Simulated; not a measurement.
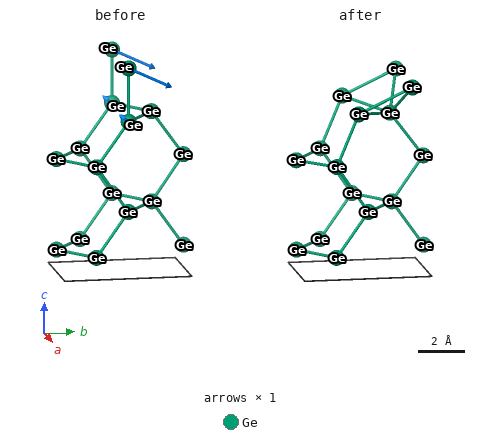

The structure of a slab of composition Ge (cut from the Fd-3m phase) before (left) and after (right) a constrained relaxation, at one scale. The blue arrows give the displacements, at their true length.

A ball-and-stick model of the cell of the calculation, outlined in the plane, without the vacuum, seen slightly off an axis.

Case: Ge put at a top Ge site. The slab is the (1 1 0) face of Ge with Ge on it. 4 atoms are held fixed.

The calculation used an electronic-structure code, DFT PBEsol, scalar-relativistic, plane waves, PAW.

Input
```yaml
crystal:
  lattice:
    - [4.0133694117, 0.0, 0.0]
    - [0.0, 5.6757614529, 0.0]
    - [0.0, 0.0, 25.0200541176]
  atoms:
    - { symbol: Ge, position: [0.5, 0.0, 0.3397274826] }
    - { symbol: Ge, position: [0.0, 0.25, 0.3397274826] }
    - { symbol: Ge, position: [0.0, 0.5, 0.4199305348] }
    - { symbol: Ge, position: [0.5, 0.75, 0.4199305348] }
    - { symbol: Ge, position: [0.5, -0.0011780447, 0.5024610395] }
    - { symbol: Ge, position: [0.0, 0.2511780447, 0.5024610395] }
    - { symbol: Ge, position: [0.0, 0.5027853503, 0.5819181567] }
    - { symbol: Ge, position: [0.5, 0.7472146497, 0.5819181567] }
    - { symbol: Ge, position: [0.0, 0.5027853503, 0.6778412106] }
basis:
  ecutwfc: 420
kpoints:
  mp_grid: { grid: [7, 5, 1] }
hamiltonian:
  xc: pbesol
scf:
  occupations: { method: gaussian, width: 0.1 }
output:
  forces: true
  eigenvalues: true
  write_density: true
  write_potential: true
  elf: true
  volumetric_format: npy
relax:
  adjacent_minimum: "off"
  f_tol: 0.03
  max_steps: 70
  constraints: [{ sites: [0, 1, 2, 3] }]
efield:
  axis: 3
  dipole_correction: true
  ramp_width: 0.04
```

Command:
```bash
dft run input.yaml --threads 2 --pin off --max-ram 5120MiB --backend cpu --events-out ev --progress --plain --runs-dir out
```

Summarise the run.

Answer. The energy falls by 1.084 eV per cell of the calculation in 13 accepted moves (14 points after the start). The largest force component left free by the constraints goes from 0.47 to 0.0078 eV/Å. 1 step only repeated the SCF at the same geometry. The largest move is that of Ge9, 2.16 Å at 64° to the normal (−c side). The lattice vectors keep their values. Among the contacts that change: Ge8–Ge9 3.422 → 2.601 Å, Ge7–Ge8 2.440 → 2.706 Å, Ge7–Ge9 2.400 → 2.643 Å, Ge6–Ge7 2.448 → 2.527 Å. Bond angles that change, for instance: Ge8–Ge7–Ge9 90.0° → 58.2°, Ge7–Ge8–Ge7 110.7° → 95.7°, Ge3–Ge6–Ge7 109.9° → 123.3°. Cost: 7.5 min on 2 threads of Arm Neoverse V2 (shared host), peak memory 1 GiB.

Limits of the set-up: the periodic images lie only 4.0 Å apart, so the values are limited by the cell's size.
